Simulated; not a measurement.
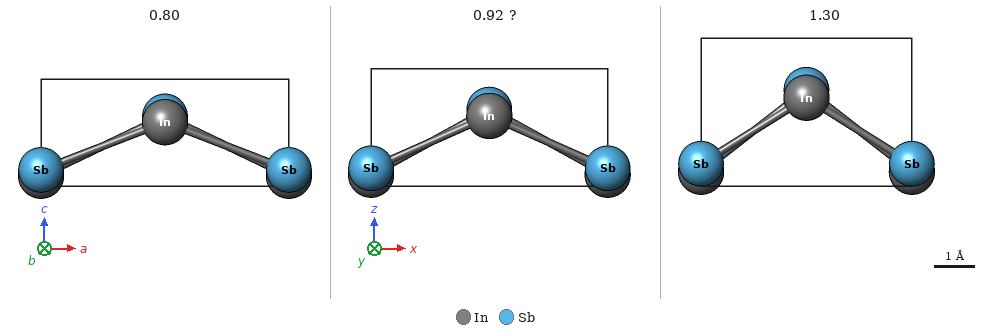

Energy scan for solid InSb (Imm2), in which the ratio of the cell's length along z to its lengths across, counted as 1 for the reference, is changed at fixed volume (a c/a path), with the atoms kept at their fractional coordinates. x, y and z are the Cartesian axes of the input. The picture is a ball-and-stick view of the conventional cell (2 times the calculation's cell), seen along the b axis. Lengths and directions refer to the drawn axes.

Theory: DFT PBEsol, scalar-relativistic, plane waves, PAW. Settings: plane-wave cutoff 420 eV; k-point mesh 10 × 10 × 10; occupations gaussian; smearing width 0.15 eV; no spin polarisation. Energies (free energies at the smearing named) are counted from the cell as listed in its source, which wasn't relaxed.

```json
{"axial ratio over its reference value": "0.80", "ΔE (meV/atom)": "284.2"}
{"axial ratio over its reference value": "0.85", "ΔE (meV/atom)": "137.9"}
{"axial ratio over its reference value": "0.92", "ΔE (meV/atom)": "?"}
{"axial ratio over its reference value": "0.96", "ΔE (meV/atom)": "5.9"}
{"axial ratio over its reference value": "1.00", "ΔE (meV/atom)": "0.0"}
{"axial ratio over its reference value": "1.05", "ΔE (meV/atom)": "−2.5"}
{"axial ratio over its reference value": "1.10", "ΔE (meV/atom)": "3.7"}
{"axial ratio over its reference value": "1.20", "ΔE (meV/atom)": "38.3"}
{"axial ratio over its reference value": "1.30", "ΔE (meV/atom)": "92.6"}
```

Q: One row is withheld. What is its energy?

A: A straight line between the two neighbours gives 53.9 meV/atom. A cubic through the four nearest rows (0.80, 0.85, 0.96, 1.00) gives, with Lagrange weights, (−0.1400)(284.2) + (0.4655)(137.9) + (0.9545)(5.9) + (−0.2800)(0.0) = 30.0 meV/atom. The calculation gives 29.0 meV/atom, so the cubic is 1.0 meV/atom too high and the straight line 24.9 meV/atom too high, as the curve bends upwards here.

The whole profile:

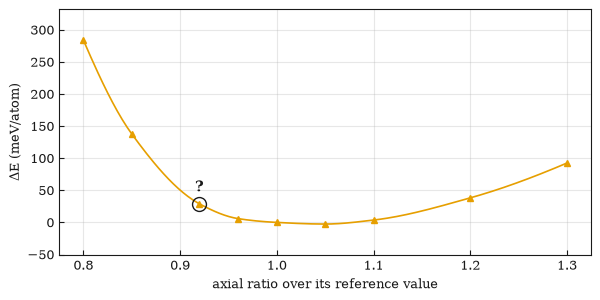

Cost: 9 of the runs behind this (PBEsol single point; inputs of 2 atoms) took 25 to 32 s of wall time each (median 29 s), on one thread of Intel Xeon at 2.5 GHz (Skylake/Cascade Lake). Launch command: `dft run input.yaml --threads 1 --pin off --max-ram 2560MiB --backend cpu --events-out ev --progress --plain --runs-dir out`. The hosts were shared, and the program was a development build.
